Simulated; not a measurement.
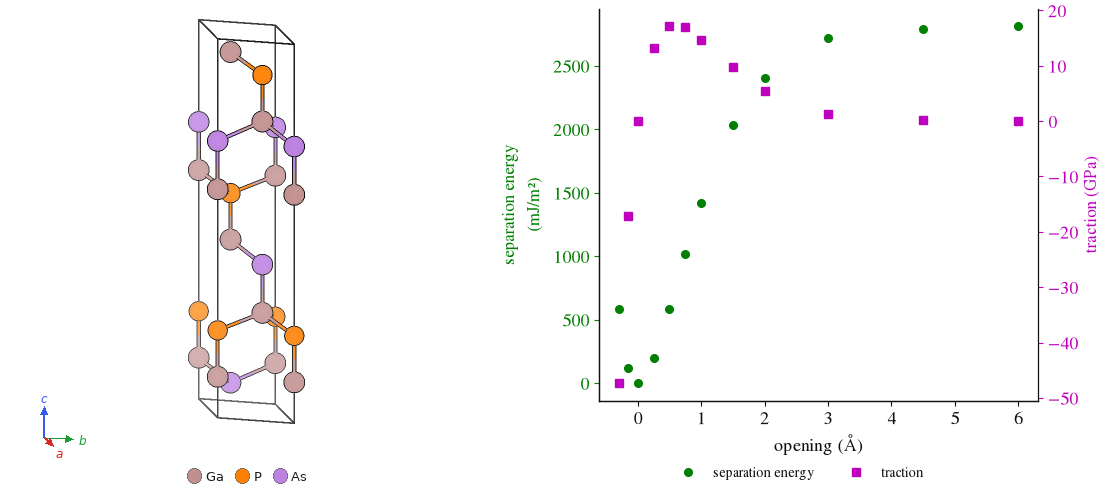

The plot gives the computed separation energy and traction against opening for Ga₂AsP, space group R3m (No. 160). The cell is drawn beside the plot.

Structure:
```xyz
12
Lattice="-1.9611 -3.3967 0.0000 1.9611 -3.3967 0.0000 0.0000 0.0000 19.2259" Properties=species:S:1:pos:R:3 pbc="T T T"
Ga    0.0000   -6.7934   11.5942
Ga    0.0000   -2.2645   18.0029
Ga    0.0000   -4.5289    5.1856
Ga    0.0000   -6.7934    2.0789
Ga    0.0000   -2.2645    8.4875
Ga    0.0000   -4.5289   14.8961
P     0.0000   -6.7934    4.4347
P     0.0000   -2.2645   10.8433
P     0.0000   -4.5289   17.2519
As    0.0000   -6.7934   14.0418
As    0.0000   -2.2645    1.2245
As    0.0000   -4.5289    7.6331
```

Calculation: rigid opening of a crystal across a plane by lengthening cell vector c along the normal, one cut a cell, unrelaxed, by plane-wave density functional theory with PAW datasets, free energies less that of the undisturbed cell; scalar-relativistic. Level: PBEsol, no spin polarisation.

wave cutoff 420 eV; k mesh 8×8×2; occupations Gaussian; smearing width 0.05 eV; k shift (0, 0, 0) (mesh steps); start relaxed; height of the cut 0 (fraction of cell vector c).

### What work of separation does the curve reach?

The energy levels off at about 2810 mJ/m², the work of separating the two rigid halves, or 1400 mJ/m² for each new face on average.

### Is the starting structure at a minimum along this coordinate?

Yes: the energy rises on both sides of the starting structure, which is therefore a minimum along this path.

### Read off the course of the traction.

It goes from −47.32 GPa at opening −0.30 Å to 0.07 GPa at 6.00 Å, not monotonically, with a high of 17.09 GPa at 0.50 Å.

Caveats: gap closes along the scan on a mesh chosen for the insulator.

Cost: 12 of the runs behind this (PBEsol single point; inputs of 12 atoms) took 8.7 to 22 s of wall time each (median 12 s), on 2 threads of Intel Xeon 6975P-C (Granite Rapids). Launch command: `dft run input.yaml --threads 2 --pin off --max-ram 5120MiB --backend cpu --events-out ev --progress --plain --runs-dir out`. The hosts were shared with other jobs. The program was a development build.
